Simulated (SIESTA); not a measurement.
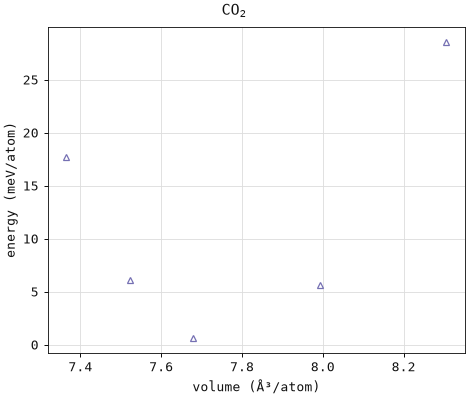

Plotted: energy against volume for CO₂, space group I-42d (No. 122).

Cell as given: a = 4.109 Å, b = 4.109 Å, c = 4.109 Å, α = 122.55°, β = 122.55°, γ = 85.63°; 6 atoms.

Computed with SIESTA 5.4.2: DFT in numerical atomic orbitals with pseudopotentials, no spin polarisation; energies at scaled volumes of the given cell, shape and fractions fixed, counted from the fit's minimum, third-order Birch-Murnaghan fit. Level: PBEsol.

k mesh 9×9×9; occupations Fermi–Dirac; smearing width 0.05 eV; potentials PseudoDojo 0.4 standard, converted to PSML, two zetas on semicore shells; program settings basis DZP, mesh cutoff 800 Ry.

The points at volume 7.8356 Å³/atom and 8.1491 Å³/atom are left out of the plot. What values does the calculation give there?

| volume (Å³/atom) | energy (meV/atom) |
| --- | --- |
| 7.8356 | 0.65 |
| 8.1491 | 15.12 |

Limits of the calculation: mulliken charges of long orbitals; the atomic fractions, and in a volume scan the shape, are frozen while scaling, which makes layered, chain and framework solids too stiff.

Timing: the PBEsol equation of state behind this (6 atoms in its input) took 8.8 min of wall time on one thread of Arm Neoverse V2. The host was shared with other jobs.
